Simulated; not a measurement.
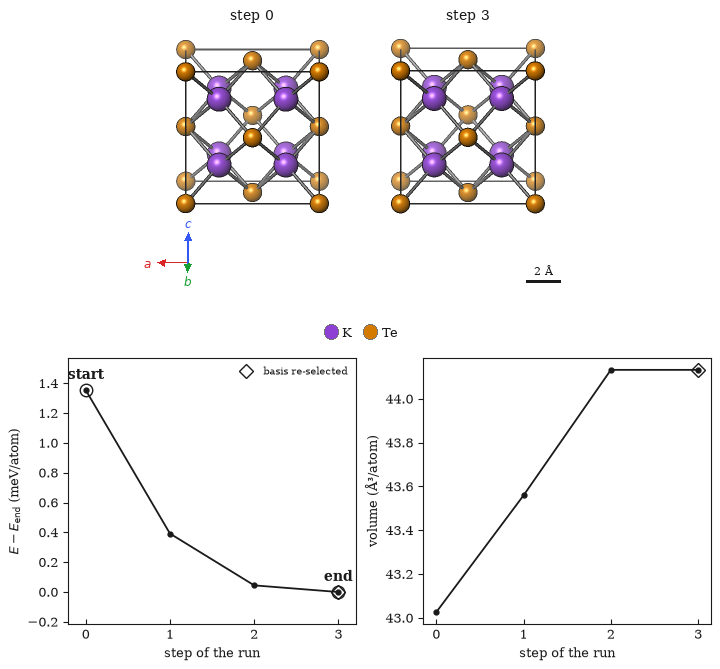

First and last geometry of a relaxation of a crystal of K2Te (a generated structure, set up in Fm-3m), with the history of the run. A ball-and-stick model of the conventional cell (4 times the calculation's cell), seen from a free direction. Lengths and directions refer to the drawn axes.

Case: Na → K on all its sites, cell and atoms relaxed.

Computed with DFT PBEsol, scalar-relativistic, plane waves, PAW. Set-up: plane-wave cutoff 420 eV; k-point mesh 6 × 6 × 6; occupations gaussian; smearing width 0.02 eV; no spin polarisation; cell and atoms relaxed; force threshold 0.01 eV/Å; at most 60 steps.

Read the history and describe the run.

Answer. It converged. No atom moves by more than 0.005 Å relative to the cell. The drawn cell changes as follows: a = b = c 8.022 → 8.091 Å (+0.8 %); the volume changes by +2.6 %. Some distances before and after: K–Te 3.474 → 3.503 Å. The space group stays Fm-3m (No. 225). After 2 accepted moves (3 points after the start) the energy has fallen by 1.4 meV per atom. All forces vanish by symmetry, so only the cell relaxes. The pressure goes from 0.39 to 0.01 GPa. The SCF was repeated once at an unchanged geometry on a basis and grid sized afresh for the cell, which shifted the energy by less than 0.05 meV per atom at most. The run took 12 s on 1 thread of Arm Neoverse V1, with other jobs on the host, peak memory 0.38 GiB.
